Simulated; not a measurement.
# Zn15FeSe16: single-point calculation (part 2 of 2)

The same run, continued: Zn15FeSe16 (defect cell, 32 atoms in the cell); DFT, PBE, plane waves, PAW, spin-polarised; cutoff 420 eV, 2×2×2 k-mesh, Gaussian smearing of 0.01 eV, collinear spins. The structure derives from a Materials Project entry. Some settings of this run were made unusual or wrong on purpose.

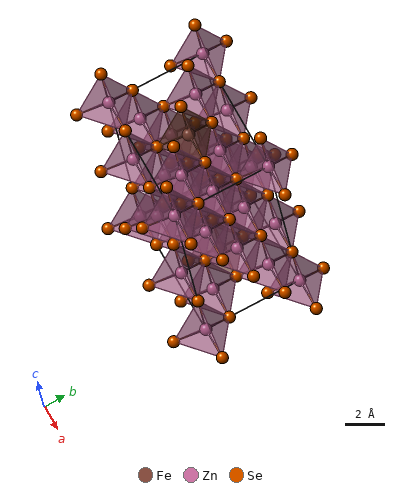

The input geometry (polyhedral view of the cell of the calculation, seen at an oblique angle; polyhedra are completed across the faces of the cell). An atom can appear more than once, as a periodic image.

Output, continued:
```
--- Forces (eV/Å), atoms counted from 1 ---
  atom   1  Fe    -0.00785847     0.00742883     0.01032322
  atom   2  Zn     0.25690535     0.18258013    -0.17577057
  atom   3  Zn     0.00180975    -0.00729117    -0.00042469
  atom   4  Zn    -0.06201482     0.02612040     0.04706814
  atom   5  Zn     0.24649570    -0.17916314     0.16937959
  atom   6  Zn    -0.04998514     0.04612993     0.02989366
  atom   7  Zn     0.04971142     0.01988400    -0.05710195
  atom   8  Zn    -0.00723559    -0.00313053    -0.00232010
  atom   9  Zn     0.04373917    -0.06646260     0.03002141
  atom  10  Zn    -0.26389668     0.17492930     0.18251795
  atom  11  Zn    -0.00590961     0.00634682     0.00224312
  atom  12  Zn     0.04234509    -0.02420714     0.05702922
  atom  13  Zn    -0.24689097    -0.17137549    -0.15613921
  atom  14  Zn    -0.05131527    -0.07559143    -0.01789204
  atom  15  Zn    -0.04101355    -0.01439814    -0.06857296
  atom  16  Zn     0.04150161     0.04588358    -0.02880194
  atom  17  Se     1.00499334    -0.77064051    -0.78517378
  atom  18  Se    -0.03189627     0.04373487    -0.09685379
  atom  19  Se    -0.04444434    -0.00518313    -0.02612178
  atom  20  Se     0.04283265     0.05109125     0.09790723
  atom  21  Se    -0.04146866    -0.09537714     0.03509010
  atom  22  Se     0.02686262     0.10537679     0.05072152
  atom  23  Se     0.03322415    -0.08965744    -0.02598914
  atom  24  Se    -0.00095727    -0.03400303     0.08357417
  atom  25  Se     0.01079485    -0.02745049    -0.10005692
  atom  26  Se     0.95595130     0.73007996     0.74678918
  atom  27  Se    -0.01243066     0.08753188    -0.05530988
  atom  28  Se    -0.97311416     0.74427287    -0.74859378
  atom  29  Se    -0.04821565     0.00208899     0.00565576
  atom  30  Se     0.05932914     0.00626904     0.03253106
  atom  31  Se     0.05409505     0.02360436    -0.00590155
  atom  32  Se    -0.98194401    -0.73942183     0.77027849
  max |Σ_I F_I| component: 2.49e-7 eV/Å
--- Band table (eV; the first three rows and the last of 8) ---
  k-point 0 ↑: bands = ["-68.1490", "-34.4462", "-34.4258", "-34.4235", "-30.0669", "-30.0658", "-30.0656", "-30.0646", "-30.0643", "-30.0640", ... 63 levels left out ..., "-29.9629", "-29.9624", "-29.9614", "-29.9598", "-29.9580", "-29.9577", "-29.9555", "-29.9554", "-29.9409", "-29.9405", "-29.9391", "0.5598", "0.5606", "0.5657", "0.7803", "2.2851", "2.2857", "2.2863", "2.2865", "2.2928", "2.2933", "2.2936", "2.2958", "2.5487", "2.5497", "2.5553", "2.5557", "7.7841", "7.7847",
      "7.7875", "7.8156", "7.8160", "7.8193", "7.8242", "7.8246", "7.8295", "7.8891", "7.9524", "7.9567", "7.9822", "7.9824", "7.9828", "8.0581", "8.2399", "8.2440", "8.2443", "8.2574", "8.2688", "8.3395", "8.3399", "8.3459", "8.6033", "8.6121", "8.6128", "8.6176", "8.6185", "8.6213", "8.6214", "8.6288", "8.6346", "8.6387", "8.6397", "8.6402", "8.6474", "8.6539", "8.6543", "8.6613", "8.6635", "8.6637",
      "8.7007", "8.7053", "8.7830", "9.1758", "9.1768", "9.1854", "9.2449", "9.2454", "9.2473", "9.2659", "9.2669", "9.2767", "9.2913", "9.2961", "9.3640", "9.3641", "9.3643", "9.3657", "9.3658", "9.3672", "9.3683", "9.4277", "9.4280", "9.4299", "9.4674", "9.4722", "9.5082", "9.5083", "9.5157", "9.5374", "9.5376", "9.5439", "9.6685", "10.5790", "10.5791", "10.5805", "10.8330", "10.8362", "10.8659", "10.8716",
      "10.8717", "10.9018", "10.9021", "10.9045", "11.4446", "13.1461", "13.1465", "13.1531", "13.2184", "13.2296", "13.8177", "13.8228", "13.8234", "13.8511", "13.8515", "13.8520", "13.8911", "13.9987", "14.0059", "14.0064", "14.4593", "14.9217", "14.9220", "14.9386", "14.9967", "15.0070", "15.2043", "15.2062", "15.2086", "15.2088", "15.2314", "15.2319", "15.2325", "16.7017", "16.7021", "16.7043", "17.2653", "17.2788", "18.0380", "18.0397",
      "18.0401", "18.4284", "18.4302", "19.3726", "19.4140", "19.4148", "21.7769", "21.7796", "21.7799", "21.8100", "21.8158", "21.8160", "22.1064", "22.1911", "22.2155", "22.3103", "22.3107", "22.3129", "23.3795", "23.3903", "23.3909", "23.5551", "25.4265", "25.4269", "25.4399", "25.5143", "25.5379", "25.6737", "25.6778", "25.6782", "25.7529", "25.7532", "25.7563", "25.9196", "25.9334", "25.9339", "26.0199", "26.0392", "26.1122", "26.1126",
      "26.1135", "26.3577", "27.7980", "27.7984", "27.7986", "27.8357", "28.5396", "28.5488", "28.5581", "28.5582", "28.5823"]
  k-point 1 ↑: bands = ["-68.1489", "-34.4462", "-34.4258", "-34.4235", "-30.0672", "-30.0658", "-30.0653", "-30.0647", "-30.0644", "-30.0639", ... 63 levels left out ..., "-29.9629", "-29.9624", "-29.9614", "-29.9598", "-29.9580", "-29.9577", "-29.9555", "-29.9554", "-29.9409", "-29.9405", "-29.9391", "-0.0227", "1.1306", "1.1821", "1.1855", "1.3168", "1.9113", "1.9284", "1.9320", "2.0005", "2.2555", "2.5056", "2.5651", "2.5686", "2.7160", "2.9103", "2.9142", "7.4852", "7.6066",
      "7.6168", "7.8325", "7.8512", "7.8580", "7.8611", "8.0090", "8.0647", "8.0670", "8.0860", "8.1010", "8.1264", "8.1273", "8.1514", "8.2001", "8.2089", "8.2140", "8.3076", "8.3090", "8.3206", "8.3476", "8.3591", "8.3630", "8.3685", "8.3973", "8.4006", "8.4194", "8.4230", "8.4242", "8.4263", "8.4615", "8.4631", "8.5147", "8.5651", "8.6135", "8.6165", "8.7877", "8.8021", "8.8064", "8.8948", "8.8993",
      "8.9368", "8.9465", "8.9970", "9.1201", "9.1225", "9.1381", "9.1628", "9.1656", "9.1684", "9.1763", "9.1933", "9.2084", "9.2419", "9.2436", "9.2463", "9.2642", "9.2773", "9.2959", "9.3273", "9.3418", "9.3454", "9.3528", "9.3570", "9.3857", "9.3985", "9.4017", "9.4088", "9.5073", "9.5084", "9.5604", "9.6560", "9.9404", "9.9413", "10.4938", "10.5004", "10.5330", "10.6250", "10.7043", "10.8942", "11.1118",
      "11.1202", "11.1415", "11.1488", "12.0358", "12.2644", "12.2719", "12.2769", "12.6954", "12.8715", "12.8727", "13.1385", "13.2533", "13.4909", "13.5030", "13.6444", "13.8366", "14.2484", "14.2589", "14.4117", "14.5384", "14.5500", "14.7277", "14.8023", "14.8387", "14.8894", "14.8959", "15.0904", "15.3377", "15.3422", "15.3910", "16.0544", "16.2294", "16.2527", "16.3490", "16.9907", "17.0161", "17.0213", "17.0338", "17.1943", "17.6951",
      "17.7024", "18.1652", "18.3859", "19.0648", "19.1654", "19.2122", "20.8727", "22.0538", "22.0573", "22.1724", "23.2064", "23.2288", "23.3203", "23.4403", "23.4543", "23.4966", "23.5494", "23.5943", "23.6080", "23.6119", "23.6323", "23.7384", "23.8551", "23.8739", "23.9843", "24.7556", "24.7858", "24.8233", "24.9160", "24.9938", "25.0905", "25.0997", "25.2151", "25.4983", "25.6115", "25.7777", "25.7845", "25.9271", "26.0382", "26.0429",
      "26.1370", "26.2469", "26.2509", "26.2512", "26.5466", "26.5597", "26.5910", "26.7412", "27.4704", "27.4943", "27.5049"]
  k-point 2 ↑: bands = ["-68.1489", "-34.4462", "-34.4258", "-34.4235", "-30.0670", "-30.0659", "-30.0656", "-30.0646", "-30.0644", "-30.0639", ... 63 levels left out ..., "-29.9629", "-29.9624", "-29.9614", "-29.9598", "-29.9580", "-29.9577", "-29.9555", "-29.9554", "-29.9409", "-29.9405", "-29.9391", "-0.0227", "1.1236", "1.1852", "1.1858", "1.3230", "1.9120", "1.9288", "1.9293", "1.9960", "2.2608", "2.4991", "2.5677", "2.5680", "2.7180", "2.9124", "2.9127", "7.4858", "7.6095",
      "7.6136", "7.8295", "7.8541", "7.8576", "7.8581", "8.0101", "8.0694", "8.0701", "8.0839", "8.1008", "8.1273", "8.1277", "8.1496", "8.2039", "8.2072", "8.2076", "8.3128", "8.3131", "8.3269", "8.3529", "8.3535", "8.3635", "8.3639", "8.3949", "8.4051", "8.4145", "8.4240", "8.4246", "8.4251", "8.4685", "8.4689", "8.5039", "8.5622", "8.6052", "8.6059", "8.7963", "8.8069", "8.8076", "8.8976", "8.8984",
      "8.9308", "8.9411", "9.0010", "9.1171", "9.1177", "9.1326", "9.1583", "9.1705", "9.1709", "9.1816", "9.1935", "9.2147", "9.2412", "9.2421", "9.2465", "9.2719", "9.2729", "9.2996", "9.3228", "9.3449", "9.3458", "9.3530", "9.3602", "9.3819", "9.3941", "9.3947", "9.4082", "9.5092", "9.5097", "9.5553", "9.6665", "9.9425", "9.9426", "10.4997", "10.5005", "10.5330", "10.6227", "10.6983", "10.9030", "11.1155",
      "11.1157", "11.1434", "11.1442", "12.0369", "12.2667", "12.2671", "12.2675", "12.7008", "12.8715", "12.8718", "13.1474", "13.2567", "13.4905", "13.4906", "13.6452", "13.8338", "14.2486", "14.2490", "14.4150", "14.5381", "14.5385", "14.7242", "14.7970", "14.8416", "14.9000", "14.9006", "15.0979", "15.3418", "15.3428", "15.3990", "16.0621", "16.2378", "16.2384", "16.3511", "16.9906", "17.0158", "17.0165", "17.0321", "17.1932", "17.7013",
      "17.7016", "18.1581", "18.3891", "19.0279", "19.2037", "19.2045", "20.8699", "22.0597", "22.0600", "22.1663", "23.2111", "23.2320", "23.3131", "23.4497", "23.4502", "23.4978", "23.5534", "23.5658", "23.6187", "23.6190", "23.6401", "23.7383", "23.8629", "23.8631", "23.9800", "24.7727", "24.7732", "24.8157", "24.9179", "25.0001", "25.0969", "25.0972", "25.2114", "25.4963", "25.6140", "25.7868", "25.7876", "25.9356", "26.0362", "26.0365",
      "26.1447", "26.2399", "26.2402", "26.2540", "26.5524", "26.5530", "26.5799", "26.7449", "27.4760", "27.4955", "27.4959"]
  k-point 3 ↓: bands = ["-67.0015", "-33.3727", "-33.3087", "-33.3014", "-30.0642", "-30.0628", "-30.0626", "-30.0618", "-30.0615", "-30.0611", ... 63 levels left out ..., "-29.9514", "-29.9507", "-29.9490", "-29.9483", "-29.9463", "-29.9460", "-29.9435", "-29.9433", "-29.9193", "-29.9185", "-29.9175", "0.0050", "1.1427", "1.2092", "1.2125", "1.3527", "1.9325", "1.9541", "1.9577", "2.0313", "2.3088", "2.5168", "2.5885", "2.5929", "2.7808", "2.9584", "2.9628", "7.5011", "7.6206",
      "7.6319", "7.8502", "7.8707", "7.8729", "7.8741", "8.0199", "8.0755", "8.0783", "8.1000", "8.1215", "8.1499", "8.1524", "8.1713", "8.2230", "8.2251", "8.2302", "8.3207", "8.3222", "8.3311", "8.3639", "8.3708", "8.3776", "8.3828", "8.4118", "8.4221", "8.4309", "8.4316", "8.4370", "8.4384", "8.4785", "8.4804", "8.5316", "8.5936", "8.6297", "8.6320", "8.8061", "8.8192", "8.8240", "8.9065", "8.9114",
      "8.9488", "8.9652", "9.0193", "9.1312", "9.1342", "9.1537", "9.1734", "9.1762", "9.1790", "9.1857", "9.2015", "9.2148", "9.2530", "9.2545", "9.2577", "9.2750", "9.2839", "9.3092", "9.3354", "9.3517", "9.3560", "9.3614", "9.3663", "9.3935", "9.4090", "9.4126", "9.4170", "9.5255", "9.5271", "9.5707", "9.6803", "9.9598", "9.9608", "10.5224", "10.5294", "10.5634", "10.6477", "10.7230", "10.9172", "11.1356",
      "11.1442", "11.1646", "11.2136", "12.0732", "12.3020", "12.3108", "12.3192", "12.7422", "12.9359", "12.9370", "13.1739", "13.3430", "13.6213", "13.6357", "13.7638", "13.8544", "14.3216", "14.3347", "14.5144", "14.5949", "14.6017", "14.7543", "14.8289", "14.9288", "14.9305", "14.9371", "15.2384", "15.3911", "15.3973", "15.4221", "16.2187", "16.4403", "16.4703", "16.5018", "17.0052", "17.0421", "17.0471", "17.0620", "17.3881", "17.7850",
      "17.7981", "18.4873", "18.7119", "19.5964", "19.7850", "19.7983", "21.0083", "22.1383", "22.1416", "22.2228", "23.2282", "23.2485", "23.3558", "23.4687", "23.4822", "23.5250", "23.5919", "23.6331", "23.6556", "23.6591", "23.6829", "23.8025", "23.9467", "23.9650", "24.0734", "24.8062", "24.8362", "24.8600", "24.9549", "25.0427", "25.1435", "25.1520", "25.2673", "25.5875", "25.6409", "25.8301", "25.8368", "25.9845", "26.0607", "26.0670",
      "26.1627", "26.2903", "26.2995", "26.3029", "26.6475", "26.6607", "26.6739", "26.8882", "27.4920", "27.5303", "27.5411"]
```

What the run reported:

| quantity | value |
| --- | --- |
| outcome | converged |
| electrons treated | 452 |
| free energy | −141687.3515 eV |
| Fermi energy | 19.213 eV |
| gap on the k-point mesh | none (metallic) |
| net moment of the cell | 2.00 μB |
| integrated absolute moment | 2.03 μB |
| largest force (length of the vector) | 1.490 eV/Å |
| wall time | 1.7 min (CPU time 6.4 min) |
| peak memory | 2.5 GiB |

What went wrong:

A setting was made wrong on purpose: a lattice far too small (`crystal.lattice`). The atoms are squeezed together and the pressure is enormous. The run converged all the same; its numbers are those of the faulty input and shouldn't be used.

Hardware used: 4 threads of Arm Neoverse V2. The host was shared with other jobs. The program was a development build.
